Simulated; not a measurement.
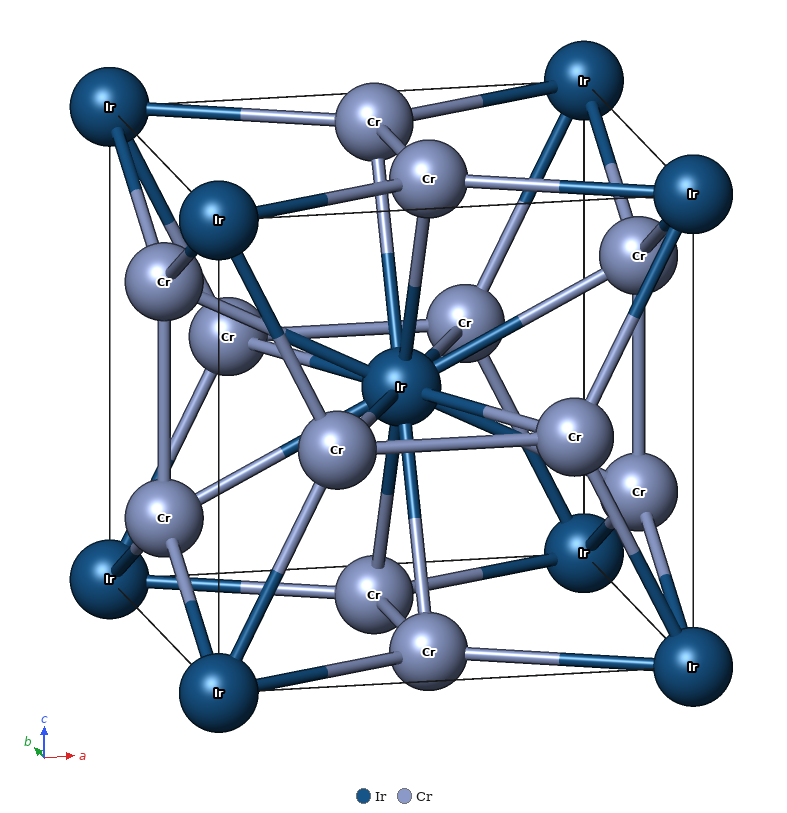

We look at a ball-and-stick model of the crystal slightly off an axis. The lines enclose the conventional unit cell; boundary atoms appear with their images. Cell: a = 4.69 Å, b = 4.69 Å, c = 4.69 Å, α = 90.00°, β = 90.00°, γ = 90.00°.

The structure is a structure as deposited in the Crystallography Open Database, scaled to 100.6 % of the listed volume; no relaxation was done. It was run through an electronic-structure code as a DFT input.

Characterise what is shown.

Answer. The compound is Cr$_{3}$Ir. It is primitive cubic, space group Pm-3n (No. 223). The arrangement is known as Cr₃Si (A15) type. One cell contains 6 Cr, 2 Ir, 8 atoms in all. Ir is linked to twelve Cr at about 2.6 Å. Each Cr has four Ir and two Cr (about 2.6 Å to Ir, 2.3 Å to Cr). Not all metal-metal contacts are counted. The bonds build a three-dimensional framework.

Method used: DFT, PAW plane waves, PBE. It ran with a kinetic-energy cutoff of 420 eV, k-grid 4×4×4, cold smearing of 0.12 eV, spinor wavefunctions.

Which atoms carry magnetic moments in this run, and how do they order?

Answer. The state reached is non-collinear with no net moment. Sizes: Cr 1.1 μB; net moment 0.0 μB in the run's cell of 8 atoms.

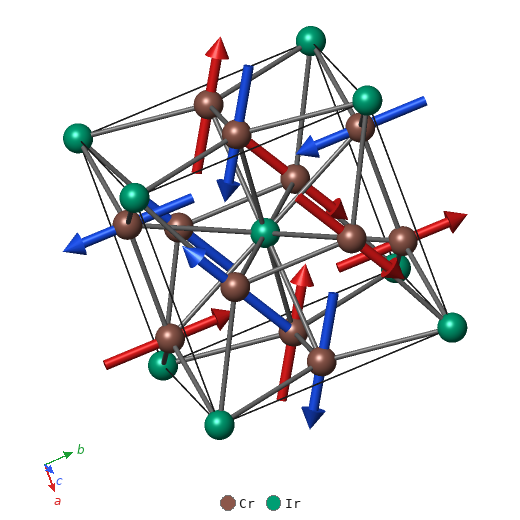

Site moments above 0.25 μB as arrows, small induced ones on non-metal atoms left out (red along the largest or up, blue against, purple across). The run's cell of 8 atoms is drawn.

Does it come out as a metal, or with a gap?

Answer. A metal: bands cross the Fermi level.

What does a Bader analysis give?

Answer. Cr +0.56 e; Ir -1.67 e.

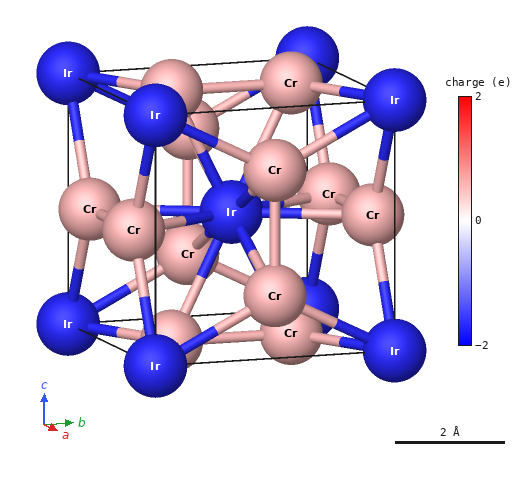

The atoms coloured by those charges. The run's cell of 8 atoms is drawn.

Does this geometry sit at a stationary point of the energy?

Answer. No. The largest force is 0.02 eV/Å. The pressure is -2.6 GPa, so the cell would contract.

The run behind this (8 atoms in its input) took 86 s on 4 threads (processor not recorded). The program was a development build.
